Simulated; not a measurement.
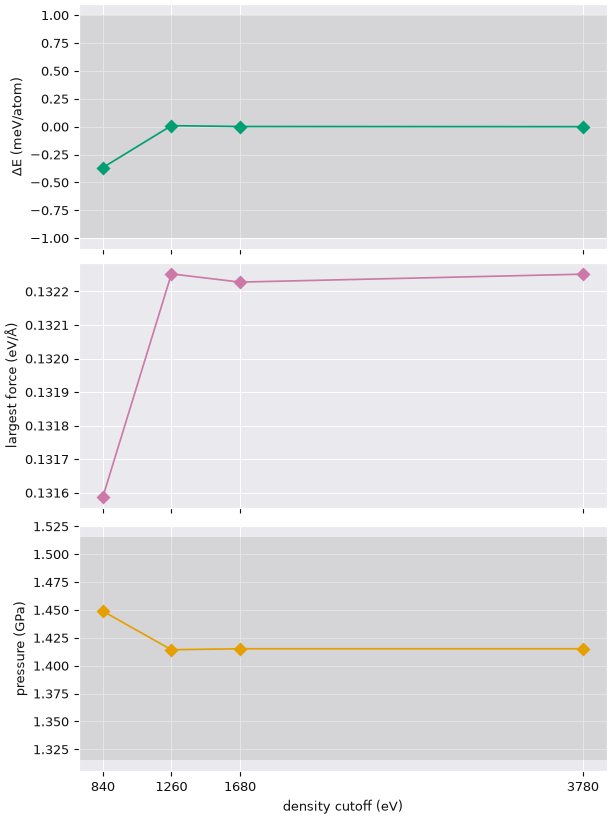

Scan of the density cutoff.
System: Ti2AlN (P6_3/mmc, 8 atoms in the cell).
Method: DFT PBE, scalar-relativistic, plane waves, PAW; cutoff 420 eV, 12×12×4 k-mesh, Gaussian smearing of 0.1 eV.
ΔE is the free energy less its value at the largest setting, 3780 eV.
Dashed lines or grey bands mark the tolerance: 1 meV/atom and 0.1 GPa.
The atoms sit off their equilibrium sites.

**From which setting is the free energy converged to 1 meV/atom?**

The free energy is within 1 meV/atom of the largest setting's value at every setting shown, 840 eV included. The largest deviation is 0.4 meV/atom.

**And the largest force, to 0.005 eV/Å?**

The largest force is within 0.005 eV/Å of the largest setting's value at every setting shown, 840 eV included. The largest deviation is 0.0007 eV/Å.

**And the pressure, to 0.1 GPa?**

The pressure is within 0.1 GPa of the largest setting's value at every setting shown, 840 eV included. The largest deviation is 0.03 GPa.

Time and hardware: 4 timed runs behind this (PBE single point; inputs of 8 atoms) took 15 to 20 s of wall time each, on 2 threads of Intel Xeon at 2.5 GHz (Skylake/Cascade Lake). The hosts were shared, so the times are rough. The program was a development build.
